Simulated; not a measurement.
# NaBH4: short molecular dynamics, part 2 of 2

This session takes NaBH4 and sets out to run short molecular dynamics at set temperatures.

DFT PBEsol, scalar-relativistic, plane waves, PAW. The steps go on from the part before.

### Step 5. More of the same log: dynamics (npt_langevin) at 2600 K, volume x 1.1

Output, continued (excerpt; [...] marks lines left out):

```text
md step    21: t =    10.50 fs  T =  1247.9 K  F+E_penalty+E_count = -5075.91423425 eV  E_kin = 2.903351 eV  conserved = -5062.79971722 eV  P_inst = -1.5258 GPa  V = 180.5776 Å³  selection 1  (4 SCF iters)
[...]
md step    40: t =    20.00 fs  T =  1679.7 K  F+E_penalty+E_count = -5076.15720669 eV  E_kin = 3.908232 eV  conserved = -5062.80740841 eV  P_inst = 3.3381 GPa  V = 178.1019 Å³  selection 1  (6 SCF iters)
[...]
md step    59: t =    29.50 fs  T =  1634.6 K  F+E_penalty+E_count = -5075.54160881 eV  E_kin = 3.803306 eV  conserved = -5062.80888995 eV  P_inst = 1.1694 GPa  V = 175.3455 Å³  selection 1  (4 SCF iters)
[...]
md step    78: t =    39.00 fs  T =  1881.3 K  F+E_penalty+E_count = -5075.36002448 eV  E_kin = 4.377130 eV  conserved = -5062.80491622 eV  P_inst = 4.1117 GPa  V = 171.6437 Å³  selection 1  (4 SCF iters)
[...]
md step    96: t =    48.00 fs  T =  1644.5 K  F+E_penalty+E_count = -5074.70749306 eV  E_kin = 3.826171 eV  conserved = -5062.80186222 eV  P_inst = 6.8195 GPa  V = 167.1944 Å³  selection 1  (4 SCF iters)
md step    97: t =    48.50 fs  T =  1739.1 K  F+E_penalty+E_count = -5074.80469947 eV  E_kin = 4.046330 eV  conserved = -5062.80555435 eV  P_inst = 6.8470 GPa  V = 166.9351 Å³  selection 1  (4 SCF iters)
```

### Step 6. The log goes on: dynamics (npt_langevin) at 2600 K, volume x 1.1

The log, continued (excerpt; [...] marks lines left out):

```text
md step    98: t =    49.00 fs  T =  1825.7 K  F+E_penalty+E_count = -5074.95574345 eV  E_kin = 4.247851 eV  conserved = -5062.81062646 eV  P_inst = 6.6493 GPa  V = 166.6738 Å³  selection 1  (4 SCF iters)
[...]
md step   110: t =    55.00 fs  T =  2069.3 K  F+E_penalty+E_count = -5075.29567077 eV  E_kin = 4.814636 eV  conserved = -5062.81093804 eV  P_inst = 3.3861 GPa  V = 163.6079 Å³  selection 2  (6 SCF iters)
[...]
md step   122: t =    61.00 fs  T =  1935.8 K  F+E_penalty+E_count = -5075.06439916 eV  E_kin = 4.503946 eV  conserved = -5062.80814144 eV  P_inst = 5.7469 GPa  V = 160.5009 Å³  selection 2  (4 SCF iters)
[...]
md step   134: t =    67.00 fs  T =  1492.4 K  F+E_penalty+E_count = -5073.76479662 eV  E_kin = 3.472416 eV  conserved = -5062.80310736 eV  P_inst = 7.9547 GPa  V = 157.6691 Å³  selection 2  (4 SCF iters)
[...]
  atom   5  B     -0.45532128     3.12821127    -1.01156566
  atom   6  B     -0.18608356    -2.70621669     3.11856993
  atom   7  H      1.80003347    -1.80495264    -0.98089380
  atom   8  H      0.20025157     0.46799780     0.36947565
[...]
--- Stress (GPa, compression-positive) ---
        3.216446       1.982964       1.579892
        1.982963      -0.507730       1.862999
        1.579891       1.862996      10.622769
  P = ⅓ Tr σ = 4.4438 GPa (44.438 kbar)
--- MD trajectory: 145 steps, t = 0.0 → 72.5 fs ---
  final state: T = 1524.6 K   F+E_penalty+E_count = -5073.54706401 eV   E_kin = 3.547235 eV
  conserved energy: peak-to-peak 1.759e-2 eV (9.770e-4 eV/atom) at the most on one of 2 selections of grids, which stood over 22.0 fs
  cell: V = 155.0486 Å³ at the end; means of 146 rows, the approach among them: V = 171.1013 Å³, P_inst = 3.4414 GPa
  mean static stress (GPa): xx 2.0099  yy -0.1492  zz 0.8294  yz 0.4883  xz -0.1192  xy 0.4135
  the result is of one more SCF, on plane waves selected at the last cell: its energy does not rank with the rows'
```

Wall time 2.4 min (4 threads of an Arm CPU, shared host); peak memory 0.51 GiB.

### Step 7. Along the run

One row in 8; energies are changes from the first frame, and the pressure holds the kinetic part:

```tsv
time (fs)	T (K)	potential (meV/atom)	pressure (GPa)
0.0	2456	0.0	-0.2
4.0	1503	126.4	2.2
8.0	1468	140.4	-1.9
12.0	1488	134.5	-0.8
16.0	1743	110.5	1.9
20.0	1680	141.1	3.3
24.0	1645	166.9	2.4
28.0	1686	176.2	1.4
32.0	1552	193.0	3.1
36.0	2098	154.6	4.7
40.0	1736	192.8	3.6
44.0	1908	174.4	3.1
48.0	1644	221.6	6.8
52.0	1926	201.1	4.8
56.0	1966	204.9	3.4
60.0	2003	191.8	4.5
64.0	1917	223.9	8.5
68.0	1638	260.8	7.0
72.0	1520	280.6	6.4
```

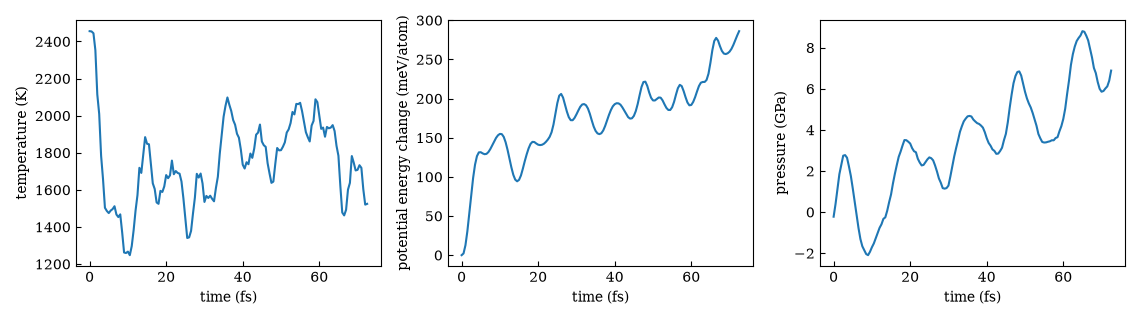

Traces against time.

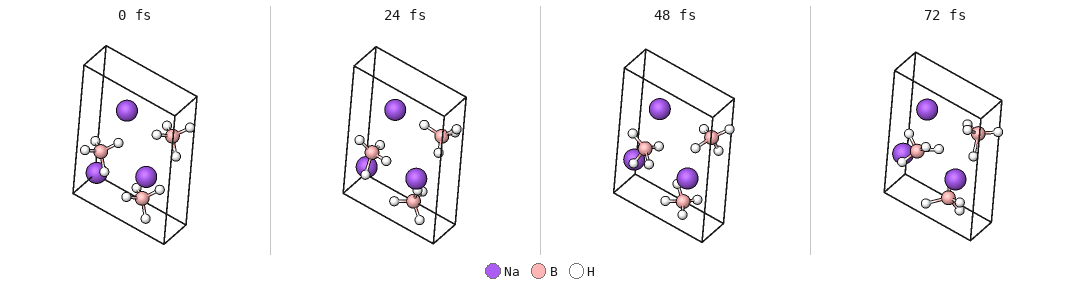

Four frames. Bonds are those of the first frame, kept until they stretch by 40 %. Each atom of the cell is drawn once.

Frames as positions (Å) and forces (eV/Å):

```xyz
18
Lattice="0.000 3.030 -3.030 6.060 0.000 0.000 -3.030 -6.060 -3.030" Properties=species:S:1:pos:R:3:forces:R:3 pbc="T T T" time_fs=48.5 T_K=1739
Na   -0.389   -2.914   -3.273    1.237   -0.415    0.863
Na    3.150   -0.180   -2.598   -0.336    0.281    0.223
Na   -0.479   -0.470   -0.478    0.242   -0.455    1.636
B     3.226    0.026    0.285   -1.516    3.393   -0.393
B     3.219   -2.741   -3.756   -1.123    0.913    2.327
B     0.105   -0.357   -2.975    0.131    6.051   -0.397
H    -0.825   -5.804   -2.061    1.134    0.858   -0.654
H     2.437   -3.311   -2.960   -0.802   -0.144   -1.148
H    -0.950   -0.656   -3.365   -0.706   -0.290   -1.163
H     0.683   -1.985   -6.373   -0.043   -0.961    0.572
H     2.796   -1.506   -4.050    0.640   -2.132   -0.527
H    -0.157    0.401   -1.974    0.086    0.333   -1.537
H     0.773   -3.783   -5.231    2.091   -1.678    1.441
H     3.831   -2.676   -2.678    0.376    0.861    0.256
H     0.639   -1.149   -2.444    2.242   -2.684    1.061
H     2.467   -0.531   -0.323   -1.491   -1.689   -2.636
H    -2.112   -3.515   -4.340   -0.865    0.099   -0.674
H     0.910    0.699   -3.664   -1.296   -2.339    0.749
18
Lattice="0.000 2.956 -2.956 5.913 0.000 0.000 -2.956 -5.913 -2.956" Properties=species:S:1:pos:R:3:forces:R:3 pbc="T T T" time_fs=72.5 T_K=1525
Na   -0.535   -2.891   -3.078    1.446    0.223    0.043
Na    3.078   -0.057   -2.599   -0.963    0.686   -0.851
Na   -0.708   -0.728   -0.566    1.445   -0.125    0.273
B     2.944    0.175   -0.208   -1.978   -0.709    1.827
B     2.906   -2.901   -3.651   -0.455    3.128   -1.012
B     0.306   -0.232   -3.095   -0.186   -2.706    3.119
H    -1.025   -4.866   -2.801    1.800   -1.805   -0.981
H     1.966   -3.354   -3.009    0.200    0.468    0.369
H    -0.656   -0.912   -3.188   -0.780   -0.721   -0.303
H     0.840   -2.530   -6.929   -0.491    1.169   -0.282
H     2.410   -2.324   -4.698    0.757   -1.401    0.285
H    -0.214    0.542   -2.377    0.827    1.334    0.613
H     0.820   -2.812   -5.217   -0.914   -0.330    0.470
H     3.391   -1.501   -3.576   -0.342   -3.120    0.359
H     1.300   -1.134   -2.847   -1.712    1.154    1.069
H     2.361   -1.052   -0.454    0.900    1.800    0.190
H    -2.063   -3.634   -3.612   -0.755   -0.459   -0.863
H     0.765   -0.318   -4.066    1.202    1.413   -4.327
```

Pair distribution functions g(r) over the second half, up to half the cell's height:

```tsv
r (Å)	B-H	H-H	H-Na
1.05	1.2	0.0	0.0
1.15	8.8	0.0	0.0
1.25	11.1	0.0	0.0
1.35	4.8	0.0	0.0
1.45	1.7	0.0	0.0
1.55	0.3	0.4	0.0
1.65	0.0	0.7	0.0
1.75	0.0	0.7	0.6
1.85	0.0	1.4	1.5
1.95	0.0	1.7	1.5
```

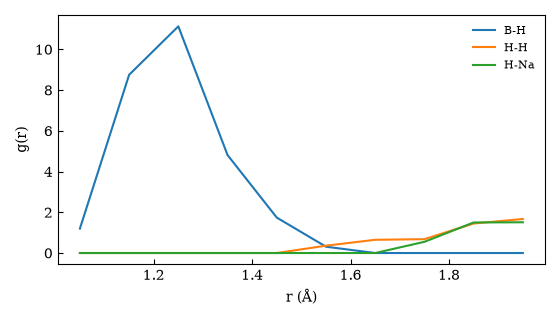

Pair distribution functions, second half of the run.

### Step 8. A check of the last frame with more k-points

input.yaml

```yaml
crystal:
  lattice:
    - [0.0, 2.9564611395, -2.9564611395]
    - [5.912922279, 0.0, 0.0]
    - [-2.9564611395, -5.912922279, -2.9564611395]
  atoms:
    - { symbol: Na, position: [0.3680877597, 0.2460079701, 0.67289003] }
    - { symbol: Na, position: [0.5795431476, 0.6702955505, 0.299448583] }
    - { symbol: Na, position: [0.0454027271, 0.953273348, 0.1459024425] }
    - { symbol: B, position: [0.0666846144, 0.4997074278, 0.0036980915] }
    - { symbol: B, position: [0.4962095738, 0.8609040024, 0.7387068098] }
    - { symbol: B, position: [0.6718022145, 0.23935232, 0.3750894645] }
    - { symbol: H, position: [0.0829507076, 0.2589347007, 0.864455397] }
    - { symbol: H, position: [0.300404141, 0.6912118886, 0.7173651413] }
    - { symbol: H, position: [0.6161834724, 0.1202294868, 0.4622620348] }
    - { symbol: H, position: [0.2771571122, 0.6754032402, 0.066525111] }
    - { symbol: H, position: [0.7973069897, 0.8034814079, 0.7917315323] }
    - { symbol: H, position: [0.5972196377, 0.0672395021, 0.2068924898] }
    - { symbol: H, position: [0.8594810551, 0.5913749751, 0.9052939153] }
    - { symbol: H, position: [0.6371338362, 0.8597971872, 0.5724970431] }
    - { symbol: H, position: [0.5141405538, 0.4443019194, 0.4489281101] }
    - { symbol: H, position: [0.9837339512, 0.4840858992, 0.1697333432] }
    - { symbol: H, position: [0.4047372764, 0.0595270318, 0.816952741] }
    - { symbol: H, position: [0.8809126312, 0.3764086565, 0.4942194922] }
basis:
  ecutwfc: 420
kpoints:
  mp_grid: { grid: [6, 6, 6] }
hamiltonian:
  xc: pbesol
scf:
  occupations: { method: fermi_dirac, width: 0.2241 }
output:
  forces: true
  stress: true
  eigenvalues: true
  populations: true
```

The run is started by

```bash
$ dft run input.yaml --threads 4 --pin off --max-ram 5120MiB --backend cpu --events-out ev --progress --plain --runs-dir out
```

What it wrote (excerpt; [...] marks lines left out):

```text
Warning: RAYON_NUM_THREADS=4 ignored (pool sized by the plan → 4); use --threads N
band count auto-derived: 44 (N_el = 48.0; filled up to band 24; 42 by the electrons, moments and atoms)
[...]
[... 5 set-up lines as earlier in the session ...]
[...]
Crystal: 18 atoms, lattice volume = 155.049 Å³
Basis set: ecut = 420 eV, 2995 PW (Γ), exchange–correlation on 60×80×100 points (8 copies of the dense FFT grid, shifted against one another)
Bands: 44, of which v1, the nominal top of the filled ones, is band 24 counted from 1 (23 counted from 0)
[... 1 set-up line as earlier in the session ...]
[...]
  atom   5  B     -0.49488563     3.20594447    -1.08046921
  atom   6  B     -0.13284814    -2.75351631     3.07125659
  atom   7  H      1.78960159    -1.79073009    -0.98509883
  atom   8  H      0.20416051     0.48033700     0.37758935
[...]
--- Stress (GPa, compression-positive) ---
        2.962070       2.051997       1.543140
        2.051996      -0.098538       1.360787
        1.543139       1.360785      10.960964
  P = ⅓ Tr σ = 4.6082 GPa (46.082 kbar)
--- Band table (eV; the first three rows and the last of 112) ---
[...]
--- Löwdin populations: 18 sites ---
  site symbol       q [e]
     0     Na      8.1439
     1     Na      8.1749
     2     Na      8.1362
     3      B      3.7504
     4      B      3.6747
     5      B      3.9312
     6      H      0.9989
     7      H      0.9974
     8      H      1.0132
     9      H      1.0527
    10      H      0.9891
    11      H      1.0046
    12      H      0.9806
    13      H      1.0983
    14      H      0.9622
    15      H      1.0312
    16      H      1.0165
    17      H      0.9104
  spilling = 0.002786 (of n_electrons = 48.000000)
```

Run time: 40 s. Hardware: 4 threads of an Arm CPU, shared host; peak memory 0.88 GiB.

Per atom:

```tsv
atom	Löwdin electrons
Na1	8.14
Na2	8.18
Na3	8.14
B4	3.75
B5	3.67
B6	3.93
H7	1.00
H8	1.00
H9	1.01
H10	1.05
H11	0.99
H12	1.00
H13	0.98
H14	1.10
H15	0.96
H16	1.03
H17	1.02
H18	0.91
```

Against the trajectory's mesh the free energy moves by +5.9 meV/atom and the forces by up to 0.111 eV/Å.

### Step 9. Results

The summary covers parts 1 to 2.

| quantity | value |
| --- | --- |
| mean temperature, second half (2600 K run) | 1835 K, spread 154 K |
| mean pressure, second half (2600 K run) | 5.3 GPa |
| mean potential energy above the perfect cell (2600 K run) | 221 meV/atom |
| mean volume, second half (2600 K run) | 9.11 Å³/atom |
| mean square move, first to last frame (2600 K run) | B 0.15, H 2.93, Na 0.66 Å² |

Over the second half of the 2600 K run the temperature averages 1835 K, with a standard deviation of 154 K. The coarse mesh of the trajectory leaves force errors of up to 0.11 eV/Å. The trajectories are far too short for converged averages.
